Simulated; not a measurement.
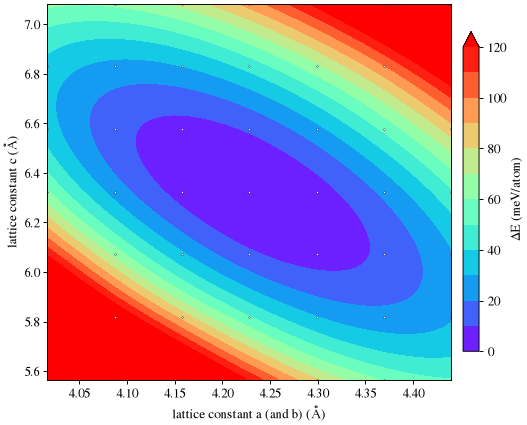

BiTeBr (P3m1, No. 156; 3 atoms in the cell). The energy is mapped over the lattice constants a and c of the conventional cell. The first coordinate is: lattice constant a (and b); the second: lattice constant c. Nothing is relaxed (fractional coordinates fixed). Grid: 7 × 7 points. Points are written as (first, second). Energies are in meV/atom, from the lowest grid point. Method: DFT LDA, scalar-relativistic, plane waves, PAW. Settings: cutoff 420 eV, k-mesh 9×9×4 in the order of the run's cell vectors, gaussian smearing 0.05 eV, no spin polarisation.

Drawn: filled contours, dots at the grid points, one colour for all values above the top of the scale. Between grid points the surface is interpolated.

The lowest grid point is at (4.228 Å, 6.325 Å). It is the only kind of minimum in the scanned range. The highest grid point, (4.017 Å, 5.566 Å), lies 343 meV/atom above the lowest. Round the minimum the valley is strongly tilted: raising lattice constant a (and b) shifts the best value of lattice constant c downwards (coupling k₁₂/√(k₁₁k₂₂) about 0.7). The gap on the k-mesh is 0.9 eV at the lowest point and runs from 0.7 to 1.3 eV over the map.

The level of theory is changed to DFT PBE, scalar-relativistic, plane waves, PAW; with it change the cell, relaxed at the new level (first cell vector 4.346 Å, before 4.228 Å); the new grid has 7 × 7 points, laid about the new relaxed structure.

**What will the new map look like?**

The minimum (interpolated where it lies between grid points) moves from (4.228 Å, 6.325 Å) to (4.346 Å, 7.218 Å). The curvature at the minimum changes from about 7.3 to 6.3 eV/Å² along lattice constant a (and b) and from about 1.1 to 0.67 eV/Å² along lattice constant c (per cell). In the new map: the gap on the k-mesh is 1.4 eV at the lowest point and runs from 0.8 to 1.8 eV over the map.

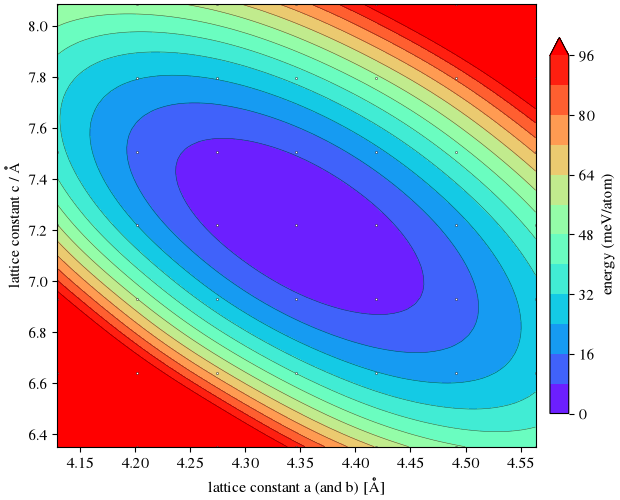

The map after the change, on a colour scale of its own. Drawn: filled contours, dots at the grid points, one colour for all values above the top of the scale. Between grid points the surface is interpolated.

Timing: of two timed runs behind this (inputs of 3 atoms), the shorter took 5.2 min of wall time and the longer 18 min, on one thread of AMD EPYC 7R13 (Zen 3) or Arm Neoverse N1. Launch command: `dft run input.yaml --threads 1 --pin off --max-ram 2048MiB --backend cpu --events-out ev --progress --plain --runs-dir out`. The hosts were shared, and the program was a development build.
